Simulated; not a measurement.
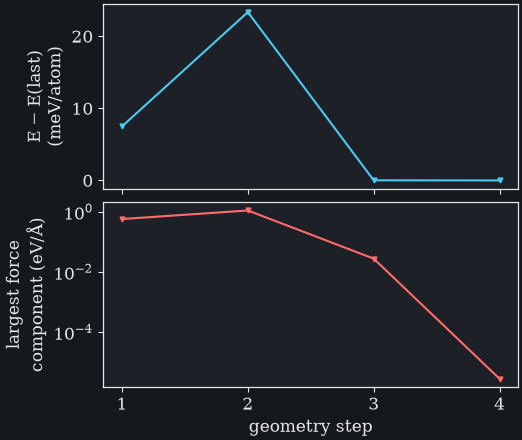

History of a geometry optimisation. MoSe$_{2}$ (P6_3/mmc, 6 atoms in the cell; equal strain along all axes, cell held, atoms relaxed: +4.5 %); DFT PBE+D3(BJ), scalar-relativistic, plane waves, PAW; cutoff 420 eV, 9×9×2 k-mesh, Gaussian smearing of 0.02 eV. Only the atoms move.

The optimisation met its thresholds at geometry 4, counting the start as the first. The energy fell by about 7.5 meV/atom from the first step to the last. Step 2 went uphill and was rejected by the line search. The largest force component goes from about 0.58 eV/Å at the start to 2.8 × 10⁻⁶ eV/Å at the end, with a peak of 1.1 eV/Å at step 2.

The PBE+D3(BJ) relaxation behind this (6 atoms in its input) took 42 s of wall time on one thread of Intel Xeon Platinum 8259CL (Skylake/Cascade Lake). The host was shared, so the time is rough. The program was a development build.
